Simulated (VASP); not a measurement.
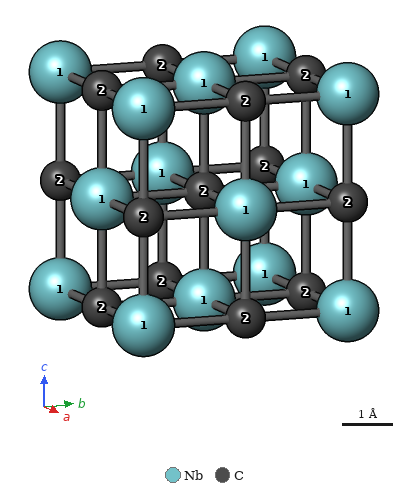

The input geometry (ball-and-stick view of the cell 4 times as large as that of the calculation, set on its symmetry axes, seen slightly off an axis; atoms are numbered from 1 in the order of the input). Near neighbours in the crystal (not all of them lie inside the picture): Nb has 6 C at 2.23 Å; C has 6 Nb at 2.23 Å.

# Geometry relaxation of NbC (part 1 of 3)

The run: geometry relaxation of NbC (Fm-3m, 2 atoms in the cell). Method and program: Kohn-Sham DFT of a periodic cell, PBE, VASP PAW PBE potentials, recommended, no spin polarisation (VASP 6.6.1).

The structure derives from an entry of the Crystallography Open Database.

### OSZICAR
```
N       E                     dE             d eps       ncg     rms          rms(c)
DAV:   1     0.406784830848E+02    0.40678E+02   -0.54886E+03  3936   0.711E+02
DAV:   2    -0.221007661343E+02   -0.62779E+02   -0.60738E+02  4356   0.243E+02
DAV:   3    -0.238131649996E+02   -0.17124E+01   -0.16889E+01  4932   0.346E+01
DAV:   4    -0.238598586269E+02   -0.46694E-01   -0.46302E-01  4240   0.596E+00
DAV:   5    -0.238628222051E+02   -0.29636E-02   -0.29604E-02  5464   0.109E+00    0.217E+01
RMM:   6    -0.205736076115E+02    0.32892E+01   -0.94182E+00  3816   0.218E+01    0.101E+01
RMM:   7    -0.206979253014E+02   -0.12432E+00   -0.19833E+00  4444   0.813E+00    0.614E+00
RMM:   8    -0.207241504857E+02   -0.26225E-01   -0.36785E-01  3925   0.440E+00    0.110E+00
RMM:   9    -0.206852526368E+02    0.38898E-01   -0.21304E-01  4255   0.318E+00    0.324E-01
RMM:  10    -0.206927336259E+02   -0.74810E-02   -0.74076E-02  4545   0.151E+00    0.625E-01
RMM:  11    -0.206907279748E+02    0.20057E-02   -0.15078E-02  4331   0.818E-01    0.870E-02
RMM:  12    -0.206913067622E+02   -0.57879E-03   -0.55689E-03  4989   0.374E-01    0.430E-02
RMM:  13    -0.206913721034E+02   -0.65341E-04   -0.14965E-03  5042   0.218E-01    0.492E-02
RMM:  14    -0.206914316387E+02   -0.59535E-04   -0.58183E-04  5231   0.114E-01    0.454E-02
RMM:  15    -0.206914834221E+02   -0.51783E-04   -0.12946E-04  5171   0.667E-02    0.461E-02
RMM:  16    -0.206914026092E+02    0.80813E-04   -0.16051E-04  4788   0.714E-02    0.142E-02
RMM:  17    -0.206914367190E+02   -0.34110E-04   -0.44099E-05  4966   0.395E-02    0.586E-03
RMM:  18    -0.206914296287E+02    0.70903E-05   -0.17350E-05  4892   0.225E-02    0.190E-03
RMM:  19    -0.206914306818E+02   -0.10532E-05   -0.56067E-06  4516   0.131E-02    0.168E-03
RMM:  20    -0.206914340973E+02   -0.34155E-05   -0.27332E-06  4317   0.881E-03    0.336E-03
RMM:  21    -0.206914289368E+02    0.51605E-05   -0.10940E-06  3919   0.617E-03    0.337E-04
RMM:  22    -0.206914291898E+02   -0.25291E-06   -0.44843E-07  3207   0.393E-03    0.433E-04
RMM:  23    -0.206914292360E+02   -0.46213E-07   -0.25041E-07  2599   0.306E-03
   1 F= -.20691429E+02 E0= -.20689628E+02  d E =-.206914E+02
       N       E                     dE             d eps       ncg     rms          rms(c)
DAV:   1    -0.808871170899E+02   -0.60196E+02   -0.33385E+03  3492   0.867E+02    0.231E+02
RMM:   2    -0.168753250565E+01    0.79200E+02   -0.83708E+01  3515   0.168E+02    0.381E+01
RMM:   3     0.151909156978E+02    0.16878E+02   -0.62693E+01  3856   0.108E+02    0.537E+01
RMM:   4     0.134343776363E+02   -0.17565E+01   -0.25611E+01  4567   0.492E+01    0.108E+01
RMM:   5     0.123212011030E+02   -0.11132E+01   -0.11898E+01  4852   0.295E+01    0.349E+00
RMM:   6     0.116523541316E+02   -0.66885E+00   -0.47467E+00  5266   0.173E+01    0.237E+00
RMM:   7     0.113808941458E+02   -0.27146E+00   -0.28914E+00  5248   0.110E+01    0.394E+00
RMM:   8     0.106338950475E+02   -0.74700E+00   -0.28794E+00  5007   0.128E+01    0.354E+00
RMM:   9     0.104409853770E+02   -0.19291E+00   -0.17478E+00  5209   0.891E+00    0.434E+00
RMM:  10     0.103520326621E+02   -0.88953E-01   -0.90250E-01  5275   0.634E+00    0.505E+00
RMM:  11     0.102850034251E+02   -0.67029E-01   -0.66250E-01  5121   0.496E+00    0.502E+00
RMM:  12     0.102494008005E+02   -0.35603E-01   -0.33651E-01  5233   0.372E+00    0.550E+00
RMM:  13     0.102335913116E+02   -0.15809E-01   -0.24698E-01  5082   0.284E+00    0.557E+00
RMM:  14     0.102356091903E+02    0.20179E-02   -0.11733E-01  5017   0.231E+00    0.524E+00
RMM:  15     0.102455705378E+02    0.99613E-02   -0.88547E-02  4706   0.225E+00    0.440E+00
RMM:  16     0.102494424816E+02    0.38719E-02   -0.39422E-02  4745   0.153E+00    0.412E+00
RMM:  17     0.102450989084E+02   -0.43436E-02   -0.28925E-02  4857   0.114E+00    0.398E+00
RMM:  18     0.102589798856E+02    0.13881E-01   -0.31572E-02  5255   0.227E+00    0.255E+00
RMM:  19     0.102710277739E+02    0.12048E-01   -0.41387E-02  5323   0.262E+00    0.845E-01
RMM:  20     0.102714632964E+02    0.43552E-03   -0.15162E-02  5105   0.141E+00    0.298E-01
RMM:  21     0.102706447304E+02   -0.81857E-03   -0.45053E-03  4899   0.553E-01    0.440E-01
RMM:  22     0.102708381901E+02    0.19346E-03   -0.11621E-03  4668   0.254E-01    0.317E-01
RMM:  23     0.102709626748E+02    0.12448E-03   -0.39742E-03  4598   0.818E-01    0.274E-01
RMM:  24     0.102709040536E+02   -0.58621E-04   -0.82734E-04  4548   0.200E-01    0.325E-01
RMM:  25     0.102710404106E+02    0.13636E-03   -0.44228E-04  3984   0.170E-01    0.209E-01
RMM:  26     0.102710724678E+02    0.32057E-04   -0.41442E-04  4043   0.218E-01    0.941E-02
RMM:  27     0.102710521734E+02   -0.20294E-04   -0.26295E-04  4391   0.135E-01    0.397E-02
RMM:  28     0.102710360468E+02   -0.16127E-04   -0.15091E-04  4884   0.795E-02    0.126E-02
RMM:  29     0.102710243679E+02   -0.11679E-04   -0.11136E-04  4471   0.378E-02    0.891E-03
RMM:  30     0.102710167594E+02   -0.76085E-05   -0.74675E-05  4279   0.257E-02    0.551E-03
RMM:  31     0.102710105677E+02   -0.61916E-05   -0.61897E-05  3283   0.191E-02    0.475E-03
RMM:  32     0.102710061532E+02   -0.44145E-05   -0.43297E-05  3174   0.166E-02    0.221E-03
RMM:  33     0.102710026059E+02   -0.35474E-05   -0.36227E-05  2923   0.135E-02    0.128E-03
RMM:  34     0.102710000761E+02   -0.25297E-05   -0.25854E-05  2760   0.105E-02    0.108E-03
RMM:  35     0.102709979996E+02   -0.20766E-05   -0.21365E-05  2587   0.879E-03    0.103E-03
RMM:  36     0.102709964521E+02   -0.15474E-05   -0.15728E-05  2465   0.713E-03    0.786E-04
RMM:  37     0.102709951919E+02   -0.12603E-05   -0.12843E-05  2377   0.637E-03    0.660E-04
RMM:  38     0.102709942551E+02   -0.93675E-06   -0.97021E-06  2155   0.506E-03    0.426E-04
RMM:  39     0.102709934852E+02   -0.76989E-06   -0.78346E-06  2191   0.439E-03    0.565E-04
RMM:  40     0.102709928903E+02   -0.59496E-06   -0.60684E-06  2083   0.366E-03    0.329E-04
RMM:  41     0.102709924084E+02   -0.48185E-06   -0.49102E-06  2094   0.321E-03    0.426E-04
RMM:  42     0.102709920338E+02   -0.37468E-06   -0.38226E-06  1982   0.270E-03    0.275E-04
RMM:  43     0.102709917326E+02   -0.30112E-06   -0.30340E-06  1993   0.236E-03    0.352E-04
RMM:  44     0.102709914991E+02   -0.23357E-06   -0.24399E-06  1595   0.200E-03    0.301E-04
RMM:  45     0.102709913087E+02   -0.19040E-06   -0.19074E-06  1825   0.178E-03    0.288E-04
RMM:  46     0.102709911505E+02   -0.15819E-06   -0.15579E-06  1519   0.158E-03    0.254E-04
RMM:  47     0.102709910323E+02   -0.11822E-06   -0.12267E-06  1462   0.135E-03    0.274E-04
RMM:  48     0.102709909303E+02   -0.10196E-06   -0.10059E-06  1821   0.134E-03    0.217E-04
RMM:  49     0.102709908603E+02   -0.69993E-07   -0.78279E-07  1080   0.103E-03
   2 F= 0.10270991E+02 E0= 0.10271664E+02  d E =0.309624E+02
       N       E                     dE             d eps       ncg     rms          rms(c)
DAV:   1    -0.867836120379E+02   -0.97055E+02   -0.22367E+03  3996   0.603E+02    0.629E+01
RMM:   2    -0.148970814299E+02    0.71887E+02   -0.29548E+02  4028   0.186E+02    0.594E+01
RMM:   3    -0.135594234997E+02    0.13377E+01   -0.59188E+01  4175   0.575E+01    0.351E+01
RMM:   4    -0.172078267253E+02   -0.36484E+01   -0.25811E+01  4353   0.306E+01    0.110E+01
RMM:   5    -0.192820147120E+02   -0.20742E+01   -0.13250E+01  4551   0.166E+01    0.382E+00
RMM:   6    -0.200014774183E+02   -0.71946E+00   -0.57527E+00  4858   0.905E+00    0.234E+00
RMM:   7    -0.202440875713E+02   -0.24261E+00   -0.24170E+00  4928   0.528E+00    0.123E+00
RMM:   8    -0.203393048985E+02   -0.95217E-01   -0.11108E+00  4736   0.365E+00    0.293E-01
RMM:   9    -0.204145426740E+02   -0.75238E-01   -0.62160E-01  5031   0.207E+00    0.164E-01
RMM:  10    -0.204470677513E+02   -0.32525E-01   -0.32308E-01  5052   0.137E+00    0.653E-02
RMM:  11    -0.204626542411E+02   -0.15586E-01   -0.15199E-01  5130   0.881E-01    0.583E-02
RMM:  12    -0.204727692190E+02   -0.10115E-01   -0.97887E-02  5069   0.635E-01    0.183E-02
RMM:  13    -0.204794545961E+02   -0.66854E-02   -0.63514E-02  5190   0.442E-01    0.120E-02
RMM:  14    -0.204847370366E+02   -0.52824E-02   -0.49529E-02  5162   0.326E-01    0.155E-02
RMM:  15    -0.204885680890E+02   -0.38311E-02   -0.36210E-02  5128   0.252E-01    0.902E-03
RMM:  16    -0.204916050404E+02   -0.30370E-02   -0.28204E-02  4906   0.204E-01    0.243E-02
RMM:  17    -0.204938455489E+02   -0.22405E-02   -0.21352E-02  4833   0.171E-01    0.129E-02
RMM:  18    -0.205028067955E+02   -0.89612E-02   -0.17067E-02  4687   0.138E-01    0.181E-02
RMM:  19    -0.205091080413E+02   -0.63012E-02   -0.60079E-02  4407   0.135E-01    0.158E-02
RMM:  20    -0.205118244777E+02   -0.27164E-02   -0.24399E-02  4430   0.114E-01    0.162E-02
RMM:  21    -0.205134320242E+02   -0.16075E-02   -0.15401E-02  4024   0.987E-02    0.181E-02
RMM:  22    -0.205145281395E+02   -0.10961E-02   -0.10500E-02  4481   0.903E-02    0.206E-02
RMM:  23    -0.205153533746E+02   -0.82524E-03   -0.79902E-03  5092   0.978E-02    0.169E-02
RMM:  24    -0.205160101304E+02   -0.65676E-03   -0.62840E-03  4880   0.824E-02    0.222E-02
RMM:  25    -0.205165540651E+02   -0.54393E-03   -0.51953E-03  3847   0.693E-02    0.174E-02
RMM:  26    -0.205170530002E+02   -0.49894E-03   -0.47103E-03  3914   0.641E-02    0.198E-02
RMM:  27    -0.205175073077E+02   -0.45431E-03   -0.43206E-03  3262   0.592E-02    0.157E-02
RMM:  28    -0.205179392785E+02   -0.43197E-03   -0.40983E-03  4505   0.636E-02    0.188E-02
RMM:  29    -0.205183900839E+02   -0.45081E-03   -0.42995E-03  3018   0.549E-02    0.158E-02
RMM:  30    -0.205188416723E+02   -0.45159E-03   -0.42947E-03  3835   0.552E-02    0.168E-02
RMM:  31    -0.205193194304E+02   -0.47776E-03   -0.45336E-03  2689   0.509E-02    0.127E-02
RMM:  32    -0.205198960576E+02   -0.57663E-03   -0.54800E-03  2625   0.494E-02    0.145E-02
RMM:  33    -0.205204963140E+02   -0.60026E-03   -0.56824E-03  2013   0.475E-02    0.120E-02
RMM:  34    -0.205212265337E+02   -0.73022E-03   -0.68852E-03  1970   0.462E-02    0.141E-02
RMM:  35    -0.205220856950E+02   -0.85916E-03   -0.81028E-03  2354   0.462E-02    0.113E-02
RMM:  36    -0.205230909157E+02   -0.10052E-02   -0.94444E-03  1714   0.444E-02    0.131E-02
RMM:  37    -0.205242331731E+02   -0.11423E-02   -0.10697E-02  2185   0.445E-02    0.105E-02
RMM:  38    -0.205255014100E+02   -0.12682E-02   -0.11827E-02  1553   0.432E-02    0.119E-02
RMM:  39    -0.205268019817E+02   -0.13006E-02   -0.12065E-02  1635   0.427E-02    0.969E-03
RMM:  40    -0.205280393520E+02   -0.12374E-02   -0.11397E-02  1397   0.411E-02    0.111E-02
RMM:  41    -0.205290491502E+02   -0.10098E-02   -0.92489E-03  1355   0.401E-02    0.942E-03
RMM:  42    -0.205297084916E+02   -0.65934E-03   -0.59593E-03  1234   0.382E-02    0.111E-02
RMM:  43    -0.205301303024E+02   -0.42181E-03   -0.39672E-03  1502   0.375E-02    0.951E-03
RMM:  44    -0.205304768466E+02   -0.34654E-03   -0.33396E-03  1959   0.361E-02    0.108E-02
RMM:  45    -0.205307585081E+02   -0.28166E-03   -0.27345E-03  2111   0.355E-02    0.894E-03
RMM:  46    -0.205309977395E+02   -0.23923E-03   -0.23194E-03  1908   0.346E-02    0.100E-02
RMM:  47    -0.205311879382E+02   -0.19020E-03   -0.18739E-03  2423   0.351E-02    0.927E-03
RMM:  48    -0.205313593098E+02   -0.17137E-03   -0.16694E-03  2227   0.329E-02    0.991E-03
RMM:  49    -0.205314991174E+02   -0.13981E-03   -0.13664E-03  2283   0.330E-02    0.794E-03
RMM:  50    -0.205316334484E+02   -0.13433E-03   -0.13078E-03  2345   0.325E-02    0.866E-03
RMM:  51    -0.205317463020E+02   -0.11285E-03   -0.11097E-03  2240   0.314E-02    0.788E-03
RMM:  52    -0.205318627172E+02   -0.11642E-03   -0.11577E-03  2137   0.306E-02    0.949E-03
RMM:  53    -0.205319685677E+02   -0.10585E-03   -0.10429E-03  1698   0.302E-02    0.900E-03
RMM:  54    -0.205320877354E+02   -0.11917E-03   -0.11616E-03  2274   0.306E-02    0.101E-02
RMM:  55    -0.205322037324E+02   -0.11600E-03   -0.11259E-03  2284   0.305E-02    0.972E-03
RMM:  56    -0.205323371414E+02   -0.13341E-03   -0.12977E-03  2270   0.300E-02    0.109E-02
RMM:  57    -0.205324762919E+02   -0.13915E-03   -0.13457E-03  2407   0.308E-02    0.967E-03
RMM:  58    -0.205326388404E+02   -0.16255E-03   -0.15745E-03  2318   0.299E-02    0.108E-02
RMM:  59    -0.205328181988E+02   -0.17936E-03   -0.17320E-03  1714   0.295E-02    0.100E-02
RMM:  60    -0.205330293034E+02   -0.21110E-03   -0.20311E-03  1613   0.290E-02
   3 F= -.20533029E+02 E0= -.20531768E+02  d E =0.158400E+00
       N       E                     dE             d eps       ncg     rms          rms(c)
DAV:   1    -0.212709354998E+02   -0.73812E+00   -0.24592E+00  4080   0.182E+01    0.171E+00
RMM:   2    -0.213288054297E+02   -0.57870E-01   -0.12050E+00  3560   0.513E+00    0.619E-01
RMM:   3    -0.213484252437E+02   -0.19620E-01   -0.22908E-01  4093   0.215E+00    0.486E-01
RMM:   4    -0.213553427032E+02   -0.69175E-02   -0.74306E-02  4499   0.947E-01    0.190E-01
RMM:   5    -0.213576653752E+02   -0.23227E-02   -0.24794E-02  5016   0.448E-01    0.197E-01
RMM:   6    -0.213589202579E+02   -0.12549E-02   -0.10701E-02  4762   0.282E-01    0.123E-01
RMM:   7    -0.213597658175E+02   -0.84556E-03   -0.52082E-03  4872   0.247E-01    0.106E-01
RMM:   8    -0.213599093073E+02   -0.14349E-03   -0.23527E-03  5005   0.176E-01    0.287E-02
RMM:   9    -0.213599690151E+02   -0.59708E-04   -0.95444E-04  5248   0.831E-02    0.143E-02
RMM:  10    -0.213599969529E+02   -0.27938E-04   -0.46127E-04  5220   0.580E-02    0.117E-02
RMM:  11    -0.213600216202E+02   -0.24667E-04   -0.19384E-04  5066   0.374E-02    0.160E-02
RMM:  12    -0.213600179326E+02    0.36876E-05   -0.11614E-04  5042   0.281E-02    0.451E-03
RMM:  13    -0.213600139920E+02    0.39406E-05   -0.30582E-05  4482   0.159E-02    0.280E-03
RMM:  14    -0.213600141015E+02   -0.10951E-06   -0.16224E-05  4181   0.115E-02    0.208E-03
RMM:  15    -0.213600145494E+02   -0.44788E-06   -0.63639E-06  3729   0.763E-03    0.160E-03
RMM:  16    -0.213600159376E+02   -0.13882E-05   -0.35604E-06  3405   0.555E-03    0.471E-04
RMM:  17    -0.213600157803E+02    0.15735E-06   -0.14771E-06  2791   0.386E-03    0.510E-04
RMM:  18    -0.213600160998E+02   -0.31952E-06   -0.80780E-07  2224   0.279E-03    0.157E-04
RMM:  19    -0.213600161866E+02   -0.86792E-07   -0.31981E-07  1939   0.209E-03
   4 F= -.21360016E+02 E0= -.21358482E+02  d E =-.668587E+00
       N       E                     dE             d eps       ncg     rms          rms(c)
DAV:   1    -0.214584960660E+02   -0.98480E-01   -0.34108E+00  3560   0.265E+01    0.231E+00
RMM:   2    -0.213767389569E+02    0.81757E-01   -0.19717E-01  3500   0.554E+00    0.869E-01
RMM:   3    -0.213642642794E+02    0.12475E-01   -0.79542E-02  3982   0.258E+00    0.678E-01
RMM:   4    -0.213666517883E+02   -0.23875E-02   -0.29989E-02  4399   0.117E+00    0.185E-01
RMM:   5    -0.213679752688E+02   -0.13235E-02   -0.92472E-03  4991   0.576E-01    0.220E-01
RMM:   6    -0.213684434785E+02   -0.46821E-03   -0.22242E-03  4633   0.363E-01    0.118E-01
RMM:   7    -0.213691324158E+02   -0.68894E-03   -0.40082E-03  4444   0.433E-01    0.424E-01
RMM:   8    -0.213691807962E+02   -0.48380E-04   -0.24158E-03  4379   0.506E-01    0.383E-02
RMM:   9    -0.213692190734E+02   -0.38277E-04   -0.66811E-04  5024   0.146E-01    0.434E-02
RMM:  10    -0.213692641187E+02   -0.45045E-04   -0.14843E-04  5069   0.798E-02    0.175E-02
RMM:  11    -0.213692773170E+02   -0.13198E-04   -0.55133E-05  4949   0.427E-02    0.526E-03
RMM:  12    -0.213692869678E+02   -0.96508E-05   -0.25179E-05  4704   0.283E-02    0.240E-03
RMM:  13    -0.213692843601E+02    0.26076E-05   -0.82873E-06  4356   0.173E-02    0.991E-04
RMM:  14    -0.213692828331E+02    0.15270E-05   -0.46174E-06  4092   0.125E-02    0.109E-03
RMM:  15    -0.213692826829E+02    0.15022E-06   -0.18977E-06  3916   0.837E-03    0.522E-04
RMM:  16    -0.213692827157E+02   -0.32833E-07   -0.95116E-07  3330   0.601E-03
   5 F= -.21369283E+02 E0= -.21367810E+02  d E =-.677853E+00
       N       E                     dE             d eps       ncg     rms          rms(c)
DAV:   1    -0.213865859771E+02   -0.17303E-01   -0.47254E-01  3904   0.992E+00    0.859E-01
RMM:   2    -0.213755060372E+02    0.11080E-01   -0.29185E-02  3506   0.212E+00    0.314E-01
RMM:   3    -0.213737984616E+02    0.17076E-02   -0.98876E-03  3928   0.922E-01    0.237E-01
RMM:   4    -0.213740333758E+02   -0.23491E-03   -0.38429E-03  4392   0.426E-01    0.767E-02
```

The PBE cell relaxation behind this (2 atoms in its input) took 55 s of wall time on one MPI rank of Intel Xeon 6975P-C (Granite Rapids). The command was `mpirun -np 1 vasp_std > vasp.out`. The host was shared, so the time is rough.
